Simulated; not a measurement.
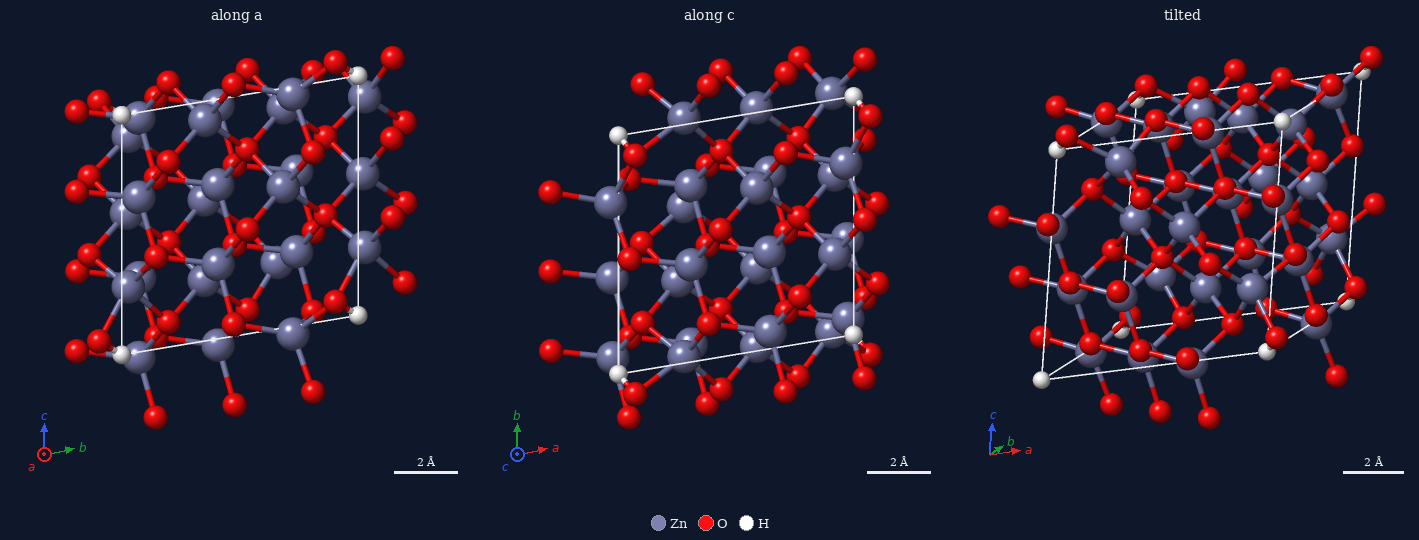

Ball-and-stick drawing of the structure, looking along the a axis, along the c axis and slightly off an axis. Lines trace the edges of the simulation cell. Some neighbours outside the box are added.

- The solid is Zn₁₈HO₁₈.
- The cell comprises 1 formula unit: 18 Zn, 1 H, 18 O.
- About every H there is one O at about 1.0 Å.
- The bonds build a three-dimensional framework.

The structure was taken from a structure listed in the Materials Project, repeated into a supercell with a point defect put in. The atoms were relaxed in a fixed cell with the program, DFT PBE, scalar-relativistic, plane waves, PAW.

Cost: the PBE relaxation behind this (37 atoms in its input) took 7.2 min on 4 threads of Intel Xeon at 2.5 GHz (Skylake/Cascade Lake), with a peak memory of 1.9 GiB. The host was shared with other jobs. The program was a development build.
